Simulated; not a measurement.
# CrWN2 (R3m): notebook

One crystal, CrWN2, is run at these levels: r2SCAN; tasks: single point, equation of state.

All numbers are computed with an electronic-structure code; they aren't measurements. Logs are shortened: lines on timing, memory, paths and dates and some standing lists are left out, and cuts for length are marked.

**1. The structure**

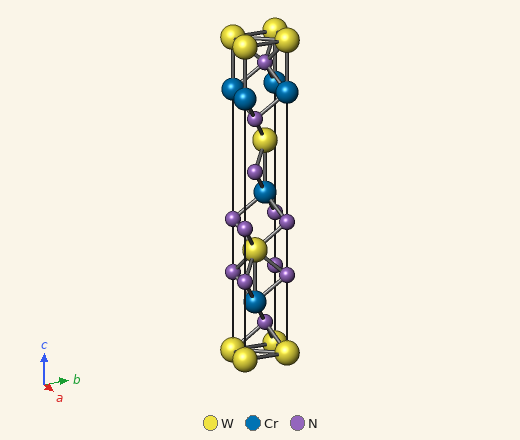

The structure, seen slightly off an axis (tungsten yellow, chromium blue, nitrogen purple).

The cell comes from a database or a generator and needn't be the stable form of this composition.

**2. Single point, r2SCAN, collinear spin, ferromagnetic start, 8.85 Å³/atom (volume scaled by 0.94)**

input.yaml

```yaml
crystal:
  lattice:
    - [1.3992964931, 0.807884207, 5.2207501654]
    - [-1.3992964931, 0.807884207, 5.2207501654]
    - [0.0, -1.615768414, 5.2207501654]
  atoms:
    - { symbol: W, position: [0.001612, 0.001612, 0.001612] }
    - { symbol: Cr, position: [0.167906, 0.167906, 0.167906], spin: 3.0 }
    - { symbol: "N", position: [0.752632, 0.752632, 0.752632] }
    - { symbol: "N", position: [0.583049, 0.583049, 0.583049] }
hamiltonian:
  xc: r2scan
  pseudopotentials: { kind: paw }
magnetization:
  spin_polarized: true
kpoints:
  mp_grid: { grid: [11, 11, 11] }
scf:
  occupations: { method: fermi_dirac, width: 0.05 }
output:
  forces: true
  stress: true
  eigenvalues: true
```

Potentials or basis: built-in PAW.

Command:

```
> dft run input.yaml --threads 2 --pin off --max-ram 5632MiB --backend cpu --events-out ev --progress --plain --runs-dir out
```

Output:

```text
Warning: RAYON_NUM_THREADS=2 ignored (pool sized by the plan → 2); use --threads N
basis.fft_grid_basis auto: the FFT boxes are laid along the combinations [[1, 0, -1], [0, 1, -1], [0, 0, 1]] of the cell's own vectors, 2.799, 2.799 and 5.465 Å long. The dense box has 24×24×40 points. Along the cell's own vectors, as sized, it would have 40×40×40, 2.78 times as many. Of the 6 symmetry operations that the crystal satisfies within crystal.symmetry.tolerance (time reversal apart; of a slab, those that keep its plane) the dense box along the cell's own vectors carries 6, and the one as laid loses 4 of those. basis.fft_grid_basis: typed keeps the cell's own vectors: state it where this run's energies or levels are differenced outside the engine with another run's, or held beside a run that keeps those vectors.
Engine: dft, x86_64-unknown-linux-gnu
Pseudopotentials: kind: paw
Pseudopotential: W, paw, valence charge 14, recommended cutoff 500 eV (meta_gga), W.paw
Pseudopotential: Cr, paw, valence charge 14, recommended cutoff 500 eV (meta_gga), Cr.paw
Pseudopotential: N, paw, valence charge 5, recommended cutoff 500 eV (meta_gga), N.paw
Functional definition: r2SCAN
  parameter k0 = 0.174
  parameter k1 = 0.065
  parameter a1 = 4.9479
  exchange = r2scan_x(k0 = k0, k1 = k1, a1 = a1)
  correlation = r2scan_c
Crystal: 4 atoms, lattice volume = 35.411 Å³
Basis set: ecut = 500 eV, 871 PW (Γ), FFT grids on a1−a3, a2−a3, a3, exchange–correlation on 96×96×160 points (64 copies of the dense FFT grid, shifted against one another)
Bands: 25, of which v1, the nominal top of the filled ones, is band 19 counted from 1 (18 counted from 0)
Symmetry: 6 space group operations
Space group: R3m (ITA 160), of the structure as read, at distance tolerance 3.3e-5 Å
Magnetic group: BNS 160.65 (UNI 1295), of the structure as read, at distance tolerance 3.3e-5 Å
k-points: 146 of 1331 (time reversal used)
Non-local potential: W, projectors of the file, l = 0: 3, l = 1: 2, l = 2: 2, l = 3: 1
Non-local potential: Cr, projectors of the file, l = 0: 3, l = 1: 2, l = 2: 3, l = 3: 1
Non-local potential: N, projectors of the file, l = 0: 2, l = 1: 2, l = 2: 1
PAW form: soft (Blöchl's): semilocal exchange-correlation on the pseudo side does not see the compensation charge
PAW frozen core: W, regenerated for the run's functional (the file was generated under x = pbe(κ = 0.804, μ = 0.2195149727645171), c = pbe(β = 0.06672455060314922))
PAW frozen core: Cr, regenerated for the run's functional (the file was generated under x = pbe(κ = 0.804, μ = 0.2195149727645171), c = pbe(β = 0.06672455060314922))
PAW frozen core: N, regenerated for the run's functional (the file was generated under x = pbe(κ = 0.804, μ = 0.2195149727645171), c = pbe(β = 0.06672455060314922))
PAW one-centre angular grid: W, 590 points (default); XC on 160 Gauss nodes
PAW one-centre angular grid: Cr, 590 points (default); XC on 160 Gauss nodes
PAW one-centre angular grid: N, 302 points (default); XC on 160 Gauss nodes
Initial density: superposition of atomic densities (chi_scale 0.1, normalization cell, long waves kept (reshape's long-wave potential 0.32 eV rms))
Starting moments: Σ|m| = 3 μB on 1 of 4 sites
Initial wavefunctions: pseudopotential atomic-orbital guess
Functional: x = r2scan, c = r2scan; τ floored in thin density (d = 2e-4 eV/Å³)
SCF iter   1: F=—  HF=-14553.684793 eV  |F-HF|=—  |Δ(HF+E_count)|=         —  Δρ=8.63e-2 (↑8.63e-2 ↓7.41e-2)  dr2=1.81e1  dr2_τ=2.68e-1  dr2_m=2.06e-1  M=2.899 μB ∫|m|=2.961 μB  β_m=1.00  ethr=3.10e-3  ⟨swp⟩=5.8  Hψ=28202  notcnv=0
Mixer restart at iter 1: flushing history
preconditioner: auto → Kerker (q_TF=auto, 2.761 Å⁻¹)  [metal: Δε(μ)=0.003 eV  Ē_g=11.293 eV  σ=0.050 eV  W_gap=0.02  n_scr=16 (ndim 8)  ℏωp=29.3 eV  f_vac=0.000  D(μ)=2.25/eV (n_scr^D=28)]
spin=Collinear: Kerker preconditioning applied to the charge; magnetization (m = ρ↑ − ρ↓) channel mixes plain (no charge-response kernel on spin).
SCF iter   2: F=—  HF=-14552.306066 eV  |F-HF|=—  |Δ(HF+E_count)|=    1.38e0  Δρ=4.68e-2 (↑4.61e-2 ↓4.68e-2)  dr2=7.38e0  dr2_τ=3.53e-2  dr2_m=1.38e-2  M=2.804 μB ∫|m|=2.883 μB  β_m=1.00  ethr=3.10e-3  ⟨swp⟩=2.5  Hψ=14559  notcnv=0  defer=260  κ⁻¹=1.0e0(r=1)
[... 11 lines left out ...]
SCF iter  13: F=—  HF=-14551.417376 eV  |F-HF|=—  |Δ(HF+E_count)|=   1.23e-5  Δρ=3.79e-5 (↑3.79e-5 ↓3.25e-5)  dr2=6.80e-7  dr2_τ=3.07e-8  dr2_m=1.21e-8  M=2.544 μB ∫|m|=2.607 μB  β_m=1.00  ethr=1.07e-8  ⟨swp⟩=2.0  Hψ=12640  notcnv=0  defer=184  κ⁻¹=2.5e-5(r=8)
SCF iter  14: F=—  HF=-14551.417378 eV  |F-HF|=—  |Δ(HF+E_count)|=   1.69e-6  Δρ=1.72e-5 (↑1.59e-5 ↓1.72e-5)  dr2=2.20e-7  dr2_τ=4.27e-9  dr2_m=1.81e-9  M=2.544 μB ∫|m|=2.607 μB  β_m=1.00  ethr=1.79e-9  ⟨swp⟩=2.0  Hψ=12585  notcnv=0  defer=184  κ⁻¹=1.6e-6(r=8)
SCF iter  15: F=-14551.417378 eV  HF=-14551.417378 eV  |F-HF|=1.70e-8  |Δ(HF+E_count)|=   2.25e-7  Δρ=9.08e-6 (↑8.10e-6 ↓9.08e-6)  dr2=9.01e-8  dr2_τ=1.13e-9  dr2_m=1.10e-9  M=2.544 μB ∫|m|=2.607 μB  ethr=2.63e-10  ⟨swp⟩=5.4  Hψ=30166  notcnv=0
SCF 1 converged in 15 iterations: F = -14551.417378 eV  dr2 = 9.01e-8
the search or the solves at the SCF's close seem to have found levels that the self-consistency loop had missed (the run counts 1). By its estimate they hold under 1e-12 electrons; where the run keeps them, the occupations were computed again with them
this state was not tested for a lower state beside it, because the mixer in use, unlike msr1, does not test its closes by its own steps (another_mixer; see scf.mixing.algorithm and scf.lower_state_search)
SCF converged after 15 iterations
Magnetization: 2.5441 μB (20.2720 up, 17.7280 down)
Absolute magnetization: 2.6093 μB (∫|ρ↑−ρ↓|, with the PAW one-centre terms)
Spin contamination: 0.0742 ħ² per cell (⟨S²⟩ above its minimum at these occupations)
Per-site moments (μB) at R_I (Å): [(0.02097538996369072, 0.8609478151441673), (2.1088929704043347, 0.8506403592948586), (0.019221387080384806, 0.8511664970365628), (0.04043589834683608, 0.8506403592948586)]
Free energy (F): -14551.417378 eV
Harris-Foulkes:  -14551.417378 eV  (|F-HF|=1.70e-8)
Internal energy: -14551.404297 eV  (E = F + TS)
E sigma→0 (E₀):  -14551.410838 eV
Entropy (-TS):   -0.013081 eV (-3.270 meV/atom)
Fermi energy:    22.292134 eV
--- Per-component energies (eV) ---
  E_band       = -151.950038
  E_kinetic    = 1073.569493
  E_local      = -1993.861853  (includes V_loc(G=0)·N_el)
  E_nonlocal   = 175.352920
  E_hartree    = 808.729862
  E_xc         = -510.297935
  E_vxc        = -634.223645  (∫ρ·V_xc dr)
  E_paw        = -10058.213076  (= ΣΔE_a)
  E_vpaw       = -425.576664  (= ΣTr[D̂ρ^β])
  E_aug_tail   = 0.000202  (compensation charges beyond the density's cutoff)
  E_vtau       = 35.334884  (kinetic-family band-sum trace: ∫τ·v_τ [+ j·A + Jᵃ·Aᵃ] dr)
  E_ewald      = -4045.764505
  E_core_change = -0.919405  (= ΣΔE_core)
  E_smearing   = -0.013081  (= −TS)
  E_closure    = 0.000000  (closes the sum)
  Σ components = -14551.417378   (vs F -14551.417378, Δ=0.00e0)
--- Forces (eV/Å), atoms counted from 1 ---
  atom   1  W     -0.00000000     0.00000000    -0.84677286
  atom   2  Cr     0.00000000     0.00000000     0.22298472
  atom   3  N      0.00000000     0.00000000     0.83112950
  atom   4  N      0.00000000     0.00000000    -0.20740907
  max |Σ_I F_I| component: 6.77e-5 eV/Å
--- Stress (GPa, compression-positive) ---
       32.702069      -0.000000       0.000000
        0.000000      32.702069      -0.000000
        0.000000      -0.000000      25.964789
  P = ⅓ Tr σ = 30.4563 GPa (304.563 kbar)
--- Band table (eV; the first three rows and the last of 292) ---
[... 4 lines left out ...]
```

Run time: 24 s. Hardware: 2 threads of Intel Xeon 6975P-C (Granite Rapids), shared host; peak memory 0.74 GiB.

Results:

```
Free energy            : -14551.4174 eV
Pressure               : 30.5 GPa
Largest force          : 0.847 eV/Å
Band gap on the k mesh : none (metal or under the smearing width)
Net moment             : 2.54 μB per cell
Absolute moment        : 2.61 μB per cell
Site moments           : W +0.02; Cr +2.11; N +0.02, +0.04 μB
```

Caveat: the magnetic or orbital state may not be the lowest; a cell with one magnetic atom can't hold antiferromagnetic order, which such compounds often take; the PAW data sets come from PBE, with cores solved anew for the run's functional, which leaves a small shift of forces and pressure.

**3. Single point, r2SCAN, collinear spin, ferromagnetic start, 9.04 Å³/atom (volume scaled by 0.96)**

Edit input.yaml of step 2 so:

```diff
@@ -2,5 +2,5 @@
   lattice:
-    - [1.3992964931, 0.807884207, 5.2207501654]
-    - [-1.3992964931, 0.807884207, 5.2207501654]
-    - [0.0, -1.615768414, 5.2207501654]
+    - [1.4091510185, 0.8135737198, 5.257517223]
+    - [-1.4091510185, 0.8135737198, 5.257517223]
+    - [0.0, -1.6271474397, 5.257517223]
   atoms:
```

Potentials or basis: built-in PAW.

Command:

```
> dft run input.yaml --threads 2 --pin off --max-ram 5632MiB --backend cpu --events-out ev --progress --plain --runs-dir out
```

It took 24 s on 2 threads of Intel Xeon 6975P-C (Granite Rapids), shared host; peak memory 0.77 GiB.

The run converged. Its results:

* Free energy: -14551.5385 eV
* Pressure: 21.3 GPa
* Largest force: 0.814 eV/Å
* Band gap on the k mesh: none (metal or under the smearing width)
* Net moment: 2.61 μB per cell
* Absolute moment: 2.68 μB per cell
* Site moments: W +0.02; Cr +2.17; N +0.01, +0.04 μB

Caveat: the magnetic or orbital state may not be the lowest; a cell with one magnetic atom can't hold antiferromagnetic order, which such compounds often take; the PAW data sets come from PBE, with cores solved anew for the run's functional, which leaves a small shift of forces and pressure.

**4. Single point, r2SCAN, collinear spin, ferromagnetic start, 9.23 Å³/atom (volume scaled by 0.98)**

Edit input.yaml of step 3 so:

```diff
@@ -2,5 +2,5 @@
   lattice:
-    - [1.4091510185, 0.8135737198, 5.257517223]
-    - [-1.4091510185, 0.8135737198, 5.257517223]
-    - [0.0, -1.6271474397, 5.257517223]
+    - [1.4188696085, 0.8191847504, 5.2937771083]
+    - [-1.4188696085, 0.8191847504, 5.2937771083]
+    - [0.0, -1.6383695008, 5.2937771083]
   atoms:
```

Command:

```
> dft run input.yaml --threads 2 --pin off --max-ram 5632MiB --backend cpu --events-out ev --progress --plain --runs-dir out
```

Run time: 24 s. Hardware: 2 threads of Intel Xeon 6975P-C (Granite Rapids), shared host; peak memory 0.77 GiB.

Results (log left out):

| Quantity | Value |
| --- | --- |
| Free energy | -14551.6190 eV |
| Pressure | 13.1 GPa |
| Largest force | 0.788 eV/Å |
| Band gap on the k mesh | none (metal or under the smearing width) |
| Net moment | 2.69 μB per cell |
| Absolute moment | 2.76 μB per cell |
| Site moments | W +0.03; Cr +2.24; N +0.01, +0.03 μB |

Caveat: the magnetic or orbital state may not be the lowest; a cell with one magnetic atom can't hold antiferromagnetic order, which such compounds often take; the PAW data sets come from PBE, with cores solved anew for the run's functional, which leaves a small shift of forces and pressure.

**5. Single point, r2SCAN, collinear spin, ferromagnetic start, 9.42 Å³/atom**

Edit input.yaml of step 4 so:

```diff
@@ -2,5 +2,5 @@
   lattice:
-    - [1.4188696085, 0.8191847504, 5.2937771083]
-    - [-1.4188696085, 0.8191847504, 5.2937771083]
-    - [0.0, -1.6383695008, 5.2937771083]
+    - [1.4284568561, 0.8247199504, 5.3295469576]
+    - [-1.4284568561, 0.8247199504, 5.3295469576]
+    - [0.0, -1.6494399008, 5.3295469576]
   atoms:
```

Command:

```
> dft run input.yaml --threads 2 --pin off --max-ram 5632MiB --backend cpu --events-out ev --progress --plain --runs-dir out
```

Wall time 22 s (2 threads of Intel Xeon 6975P-C (Granite Rapids), shared host); peak memory 0.78 GiB.

It converged, with:

| Quantity | Value |
| --- | --- |
| Free energy | -14551.6636 eV |
| Pressure | 6.0 GPa |
| Largest force | 0.766 eV/Å |
| Band gap on the k mesh | none (metal or under the smearing width) |
| Net moment | 2.79 μB per cell |
| Absolute moment | 2.87 μB per cell |
| Site moments | W +0.04; Cr +2.33; N +0.00, +0.03 μB |

Caveat: the magnetic or orbital state may not be the lowest; a cell with one magnetic atom can't hold antiferromagnetic order, which such compounds often take; the PAW data sets come from PBE, with cores solved anew for the run's functional, which leaves a small shift of forces and pressure.

**6. Single point, r2SCAN, collinear spin, ferromagnetic start, 9.61 Å³/atom (volume scaled by 1.02)**

Edit input.yaml of step 5 so:

```diff
@@ -2,5 +2,5 @@
   lattice:
-    - [1.4284568561, 0.8247199504, 5.3295469576]
-    - [-1.4284568561, 0.8247199504, 5.3295469576]
-    - [0.0, -1.6494399008, 5.3295469576]
+    - [1.437917111, 0.8301818311, 5.3648429992]
+    - [-1.437917111, 0.8301818311, 5.3648429992]
+    - [0.0, -1.6603636622, 5.3648429992]
   atoms:
@@ -23 +23,5 @@
   eigenvalues: true
+  write_density: true
+  write_potential: true
+  elf: true
+  volumetric_format: npy
```

Potentials or basis: built-in PAW.

Command:

```
> dft run input.yaml --threads 2 --pin off --max-ram 5632MiB --backend cpu --events-out ev --progress --plain --runs-dir out
```

Wall time 29 s (2 threads of Intel Xeon 6975P-C (Granite Rapids), shared host); peak memory 0.77 GiB.

The run converged. Its results:

```
Free energy            : -14551.6765 eV
Pressure               : -0.4 GPa
Largest force          : 0.743 eV/Å
Band gap on the k mesh : none (metal or under the smearing width)
Net moment             : 2.90 μB per cell
Absolute moment        : 2.97 μB per cell
Site moments           : W +0.05; Cr +2.41; N -0.00, +0.03 μB
```

Caveat: the magnetic or orbital state may not be the lowest; a cell with one magnetic atom can't hold antiferromagnetic order, which such compounds often take; the PAW data sets come from PBE, with cores solved anew for the run's functional, which leaves a small shift of forces and pressure.

**7. Single point, r2SCAN, collinear spin, ferromagnetic start, 9.79 Å³/atom (volume scaled by 1.04)**

Edit input.yaml of step 6 so:

```diff
@@ -2,5 +2,5 @@
   lattice:
-    - [1.437917111, 0.8301818311, 5.3648429992]
-    - [-1.437917111, 0.8301818311, 5.3648429992]
-    - [0.0, -1.6603636622, 5.3648429992]
+    - [1.4472544967, 0.8355727733, 5.3996806182]
+    - [-1.4472544967, 0.8355727733, 5.3996806182]
+    - [0.0, -1.6711455465, 5.3996806182]
   atoms:
@@ -23,5 +23 @@
   eigenvalues: true
-  write_density: true
-  write_potential: true
-  elf: true
-  volumetric_format: npy
```

Command:

```
> dft run input.yaml --threads 2 --pin off --max-ram 5632MiB --backend cpu --events-out ev --progress --plain --runs-dir out
```

Wall time 23 s (2 threads of Intel Xeon 6975P-C (Granite Rapids), shared host); peak memory 0.77 GiB.

Results (log left out):

* Free energy: -14551.6613 eV
* Pressure: -6.0 GPa
* Largest force: 0.721 eV/Å
* Band gap on the k mesh: none (metal or under the smearing width)
* Net moment: 3.01 μB per cell
* Absolute moment: 3.09 μB per cell
* Site moments: W +0.06; Cr +2.50; N -0.01, +0.02 μB

Caveat: the magnetic or orbital state may not be the lowest; a cell with one magnetic atom can't hold antiferromagnetic order, which such compounds often take; the PAW data sets come from PBE, with cores solved anew for the run's functional, which leaves a small shift of forces and pressure.

**8. Single point, r2SCAN, collinear spin, ferromagnetic start, 9.98 Å³/atom (volume scaled by 1.06)**

Edit input.yaml of step 7 so:

```diff
@@ -2,5 +2,5 @@
   lattice:
-    - [1.4472544967, 0.8355727733, 5.3996806182]
-    - [-1.4472544967, 0.8355727733, 5.3996806182]
-    - [0.0, -1.6711455465, 5.3996806182]
+    - [1.4564729268, 0.8408950363, 5.4340744157]
+    - [-1.4564729268, 0.8408950363, 5.4340744157]
+    - [0.0, -1.6817900727, 5.4340744157]
   atoms:
```

Command:

```
> dft run input.yaml --threads 2 --pin off --max-ram 5632MiB --backend cpu --events-out ev --progress --plain --runs-dir out
```

Wall time 22 s (2 threads of Intel Xeon 6975P-C (Granite Rapids), shared host); peak memory 0.78 GiB.

Results (log left out):

| Property | Result |
| --- | --- |
| Free energy | -14551.6213 eV |
| Pressure | -10.9 GPa |
| Largest force | 0.709 eV/Å |
| Band gap on the k mesh | none (metal or under the smearing width) |
| Net moment | 3.13 μB per cell |
| Absolute moment | 3.22 μB per cell |
| Site moments | W +0.07; Cr +2.60; N -0.01, +0.02 μB |

Caveat: the magnetic or orbital state may not be the lowest; a cell with one magnetic atom can't hold antiferromagnetic order, which such compounds often take; the PAW data sets come from PBE, with cores solved anew for the run's functional, which leaves a small shift of forces and pressure.

**9. Equation of state, r2SCAN, collinear spin, ferromagnetic start**

Potentials or basis: built-in PAW.

This step only gathers the single runs of the series.

Results:

* Equilibrium volume: 9.59 Å³/atom
* Bulk modulus at fixed shape and positions: 306 GPa
* Pressure derivative of the bulk modulus: 5.3

Energy against volume, from the lowest point:
| volume (Å³/atom) | energy (meV/atom) |
| --- | --- |
| 8.853 | 64.78 |
| 9.041 | 34.49 |
| 9.230 | 14.37 |
| 9.418 | 3.22 |
| 9.606 | 0.00 |
| 9.795 | 3.81 |
| 9.983 | 13.79 |

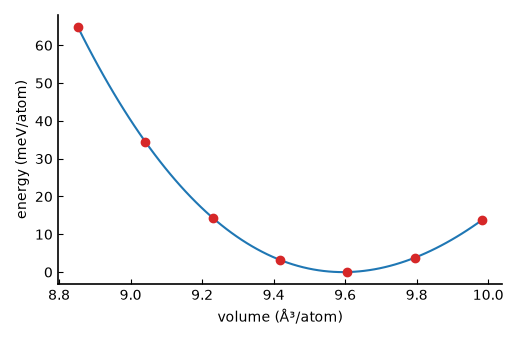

The points and the Birch-Murnaghan fit.

Caveat: the magnetic or orbital state may not be the lowest; the cell was scaled at fixed shape and fractional positions, which overstates the stiffness of a crystal with free parameters, most of all of layers and chains; the PAW data sets were made with another functional, which shifts forces and pressure a little.
